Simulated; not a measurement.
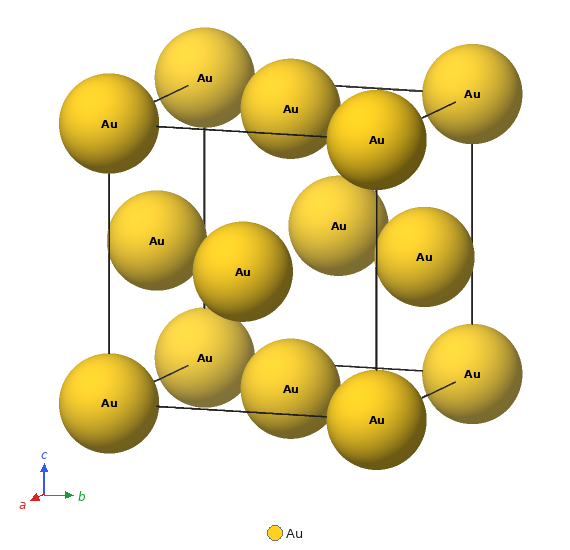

This spheres-only model is shown slightly off an axis. The parallelepiped is the conventional unit cell.

Cell dimensions are a = 4.30 Å, b = 4.30 Å, c = 4.30 Å, α = 90.00°, β = 90.00°, γ = 90.00°.

Question: How many atoms make up the cell?

Answer: 4 (gold), counting shared atoms by their share.

Question: What kind of lattice is this?

Answer: Face-centred cubic.

Question: What is the Hermann-Mauguin symbol of the space group?

Answer: Fm-3m (No. 225), with Au on 4a.

Question: Identify the structure type.

Answer: Face-centred cubic (Cu type).

Its origin is a measured structure from the Crystallography Open Database. The cell was then strained or its atoms displaced on purpose. A calculation with the program used it as input.

At this level of theory the run's own cell isn't at rest (stretched, at -17 GPa), so its distances can differ from those at equilibrium, the more so the softer the solid.

Cost: the PBEsol single point behind this took 9.3 s of wall time on one thread of Intel Xeon at 2.5 GHz (Skylake/Cascade Lake), with a peak memory of 0.37 GiB. The host was shared, so the time is rough. The program was a development build.
